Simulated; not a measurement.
Input file:

```
crystal:
  lattice:
    - [0.0, -7.208609557, -5.263967225]
    - [7.208609557, 0.0, 5.263967225]
    - [-7.208609557, 0.0, 5.263967225]
  atoms:
    - { symbol: Hf, position: [0.25, 0.25, 0.5] }
    - { symbol: Hf, position: [0.75, 0.5, 0.75] }
    - { symbol: Hf, position: [0.25, 0.5, 0.25] }
    - { symbol: Hf, position: [0.25, 0.0, 0.75] }
    - { symbol: Hf, position: [0.75, 0.25, 0.0] }
    - { symbol: Hf, position: [0.75, 0.75, 0.5] }
    - { symbol: Hf, position: [0.25, 0.75, 0.0] }
    - { symbol: Hf, position: [0.75, 0.0, 0.25] }
    - { symbol: Hf, position: [0.0, 0.5, 0.5] }
    - { symbol: Hf, position: [0.5, 0.75, 0.75] }
    - { symbol: Hf, position: [0.0, 0.75, 0.25] }
    - { symbol: Hf, position: [0.0, 0.25, 0.75] }
    - { symbol: Hf, position: [0.5, 0.5, 0.0] }
    - { symbol: Hf, position: [0.5, 0.0, 0.5] }
    - { symbol: Hf, position: [0.0, 0.0, 0.0] }
    - { symbol: Hf, position: [0.5, 0.25, 0.25] }
    - { symbol: O, position: [0.25, 0.2216260487, 0.7216260487] }
    - { symbol: O, position: [0.75, 0.4716260487, 0.9716260487] }
    - { symbol: O, position: [0.25, 0.4716260487, 0.4716260487] }
    - { symbol: O, position: [0.25, 0.9716260487, 0.9716260487] }
    - { symbol: O, position: [0.75, 0.2216260487, 0.2216260487] }
    - { symbol: O, position: [0.75, 0.7216260487, 0.7216260487] }
    - { symbol: O, position: [0.25, 0.7216260487, 0.2216260487] }
    - { symbol: O, position: [0.75, 0.9716260487, 0.4716260487] }
    - { symbol: O, position: [0.5, 0.5283739513, 0.7783739513] }
    - { symbol: O, position: [1.0, 0.7783739513, 0.0283739513] }
    - { symbol: O, position: [0.5, 0.7783739513, 0.5283739513] }
    - { symbol: O, position: [0.5, 0.2783739513, 0.0283739513] }
    - { symbol: O, position: [1.0, 0.5283739513, 0.2783739513] }
    - { symbol: O, position: [1.0, 0.0283739513, 0.7783739513] }
    - { symbol: O, position: [0.5, 0.0283739513, 0.2783739513] }
    - { symbol: O, position: [1.0, 0.2783739513, 0.5283739513] }
    - { symbol: O, position: [0.5, 0.2783739513, 0.5283739513] }
    - { symbol: O, position: [1.0, 0.5283739513, 0.7783739513] }
    - { symbol: O, position: [0.5, 0.5283739513, 0.2783739513] }
    - { symbol: O, position: [0.5, 0.0283739513, 0.7783739513] }
    - { symbol: O, position: [1.0, 0.2783739513, 0.0283739513] }
    - { symbol: O, position: [1.0, 0.7783739513, 0.5283739513] }
    - { symbol: O, position: [0.5, 0.7783739513, 0.0283739513] }
    - { symbol: O, position: [1.0, 0.0283739513, 0.2783739513] }
    - { symbol: O, position: [0.25, 0.9716260487, 0.4716260487] }
    - { symbol: O, position: [0.75, 0.2216260487, 0.7216260487] }
    - { symbol: O, position: [0.25, 0.2216260487, 0.2216260487] }
    - { symbol: O, position: [0.25, 0.7216260487, 0.7216260487] }
    - { symbol: O, position: [0.75, 0.9716260487, 0.9716260487] }
    - { symbol: O, position: [0.75, 0.4716260487, 0.4716260487] }
    - { symbol: O, position: [0.25, 0.4716260487, 0.9716260487] }
    - { symbol: O, position: [0.75, 0.7216260487, 0.2216260487] }
basis:
  ecutwfc: 420
  xc_grid: 2
kpoints:
  mp_grid: { grid: [2, 2, 2], shift: [0.5, 0.5, 0.5] }
hamiltonian:
  xc: pbe
scf:
  occupations: { method: gaussian, width: 0.01 }
output:
  forces: true
  stress: true
  eigenvalues: true
  write_density: true
  write_potential: true
  elf: true
  volumetric_format: npy
```

Command:

```sh
dft run input.yaml --threads 4 --pin off --max-ram 10240MiB --backend cpu --events-out ev --progress --plain --runs-dir out
```

Space group P4₂/nmc; a structure from a database of computed crystals, not necessarily the ambient phase.

Level of theory: DFT PBE, scalar-relativistic, plane waves, PAW.

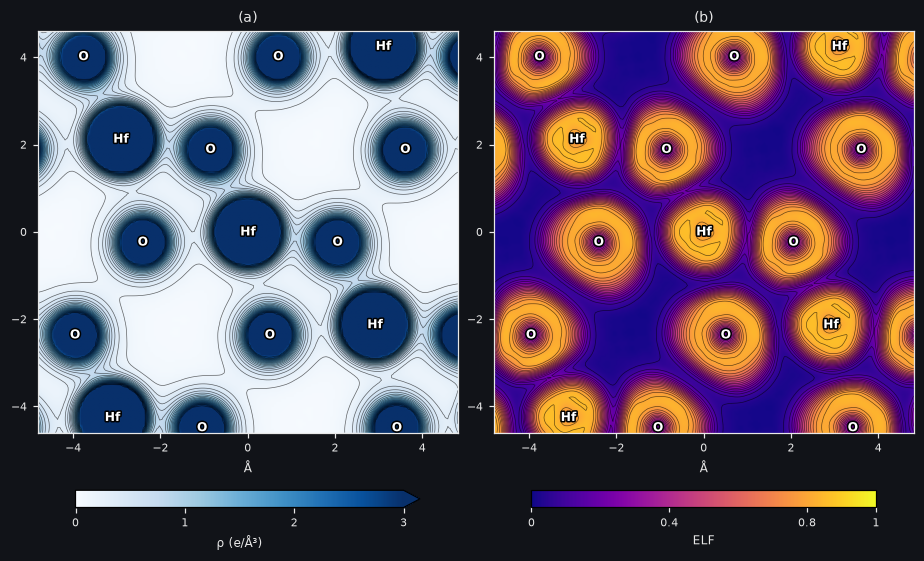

HfO2. (a) valence electron density; (b) electron localisation function on the (100) plane of the calculation cell.

In a PAW calculation such maps are meaningful between the atoms, not at the nuclei.

Read the bonding off the picture.

Answer.
- The section cuts through Hf and O sites.
- Hf–O (2.07 Å): ρ is about 0.81 e/Å³ halfway; the ELF peaks at about 0.85 in the valence shell of O, 0.6 Å from its nucleus, and drops to about 0.20 between the two atoms (no localised pair shows between them).
- Between the atoms the lowest density in this plane is 0.02 e/Å³.
- The features right at Hf lie inside the PAW spheres, where the map follows smoothed inner orbitals and isn't to be read closely.

A run of the PBE single point behind this (48 atoms in its input) took 23 s (wall time) on 4 threads of Arm Neoverse V1, with a peak memory of 2.7 GiB. The host was shared, and the program was a development build.
